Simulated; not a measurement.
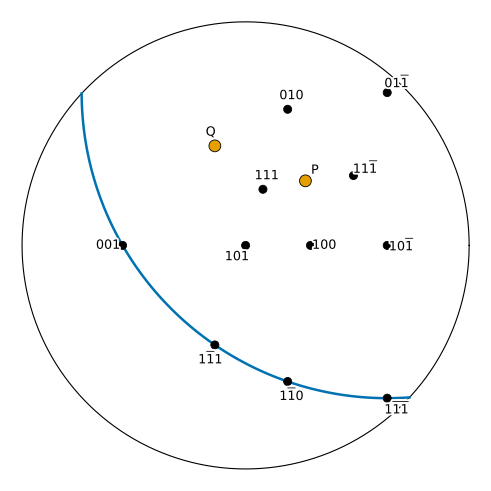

Stereographic projection of plane normals (upper hemisphere) centred on (1 0 1). Crystal: TePtSe, the input geometry of an electronic-structure calculation (not necessarily at equilibrium). Symmetry computed with spglib at a tolerance of 0.002 Å; standard conventional cell.

a = 3.908 Å, b = 3.908 Å, c = 5.342 Å, α = 90.00°, β = 90.00°, γ = 120.00°.

> Index the poles marked P, Q.

P is (1 1 0), in four indices (1 1 −2 0), 43.0° from the centre; Q is (0 1 1), in four indices (0 1 −1 1), 50.0° from the centre.

> Which zone does the coloured great circle trace?

The zone [1 1 0]: its poles satisfy h + k = 0.

> What is the angle between the normals of (1 −1 0) and (0 1 0), and what are their d_hkl = 1/|g|?

120.0°; d = 3.384 Å and 3.384 Å.
